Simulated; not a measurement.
Here is a crystal structure:

```yaml
crystal:
  lattice:
    - [3.77170, 0.00000, 0.00000]
    - [-1.88585, 3.26639, 0.00000]
    - [0.00000, 0.00000, 9.64365]
  atoms:
    - { symbol: Pt, position: [0.05914, 0.04330, 0.75000] }
    - { symbol: Pt, position: [0.94086, 0.95670, 0.25000] }
    - { symbol: Se, position: [0.38579, 0.70506, 0.88277] }
    - { symbol: Se, position: [0.28088, 0.62827, 0.38277] }
    - { symbol: Se, position: [0.61421, 0.29494, 0.11723] }
    - { symbol: Se, position: [0.71912, 0.37173, 0.61723] }
```

Question: What does this file describe?

Answer: The structure is one of PtSe2. It belongs to space group P-1 (No. 2) and has a primitive triclinic lattice. With Z = 2, the cell contains 2 Pt, 4 Se. Around each Pt lie six Se in a distorted octahedral arrangement at 2.51 to 2.55 Å. The coordination shell of Se holds three Pt in a trigonal pyramidal arrangement at 2.51 to 2.55 Å. The contacts within bonding distance build PtSe2 layers parallel to (001).

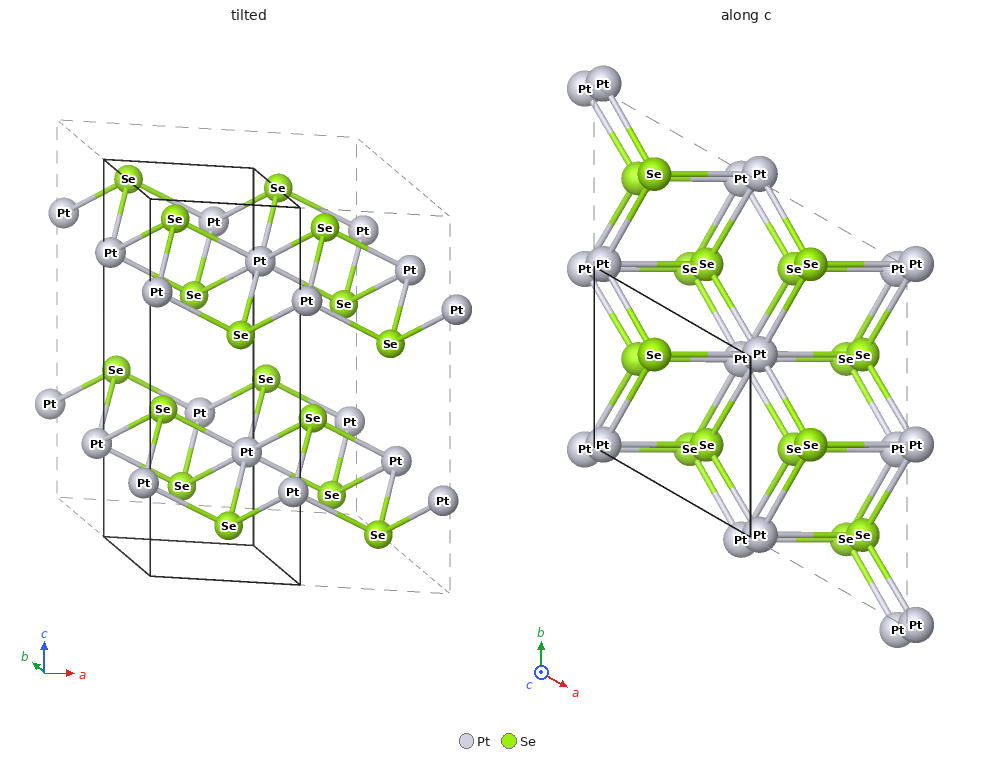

Ball-and-stick representation of a periodic structure, projected slightly off an axis and along the c axis. Shown are 2×2×1 repeats of the conventional unit cell, one of them outlined in solid lines.

Origin of the cell: a structure as deposited in the Crystallography Open Database. The cell was then strained or its atoms displaced on purpose. The program was used for an electronic-structure calculation on it.

Time and hardware: the PBE+D3(BJ) single point behind this (6 atoms in its input) needed 1.7 min of wall time on 2 threads of Intel Xeon Platinum 8259CL (Skylake/Cascade Lake), with a peak memory of 2 GiB. Command: `dft run input.yaml --threads 2 --pin off --max-ram 5120MiB --backend cpu --events-out ev --progress --plain --runs-dir out`. The host was shared with other jobs. The program was a development build.
